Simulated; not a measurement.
Consider Zn.

```yaml
crystal:
  lattice:
    - [3.15886, 0.00000, 0.00000]
    - [0.00000, 3.15886, 0.00000]
    - [0.00000, 0.00000, 3.15886]
  atoms:
    - { symbol: Zn, position: [0.00000, 0.00000, 0.00000] }
    - { symbol: Zn, position: [0.50000, 0.50000, 0.50000] }
```

Space group Im-3m; a structure from a database of computed crystals, not necessarily the ambient phase; computed pressure about −9 GPa in this cell.

Level of theory: Kohn-Sham DFT of a periodic cell, LDA, built-in PAW.

> What will maps of the valence pseudo-density and electron localisation function show?

Zn–Zn (2.74 Å): ρ at the midpoint is about 0.23 e/Å³; the ELF is about 0.30 at the midpoint; no shared electron pair shows on this line.

> Does the calculation give a band gap?

It has no gap at the Fermi level in this calculation.

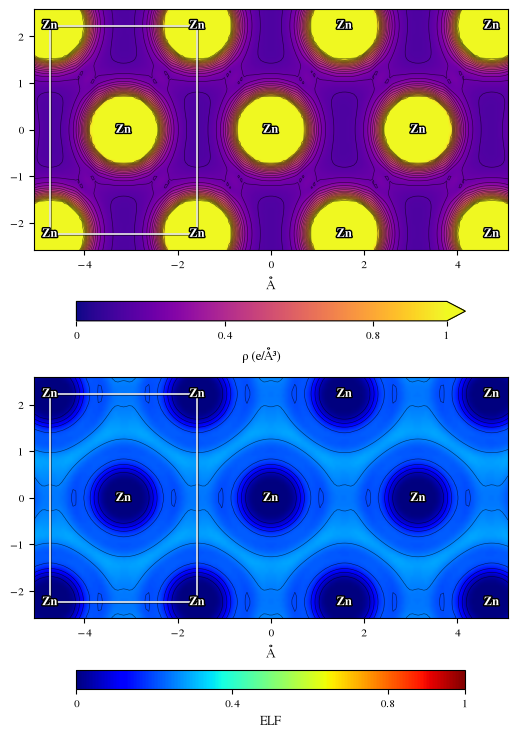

Computed valence pseudo-density and electron localisation function on the (011) plane of the conventional cell, in this order. 

The density is the valence pseudo-density of a PAW calculation; it isn't the true density close to the nuclei.

A run of the LDA single point behind this took 1.8 s of wall time on 2 threads of Intel Xeon at 2.5 GHz (Skylake/Cascade Lake), with a peak memory of 0.3 GiB. The command was `dft run input.yaml --threads 2 --pin off --max-ram 5632MiB --backend cpu --events-out ev --progress --plain --runs-dir out`. The host was shared with other jobs. The program was a development build.
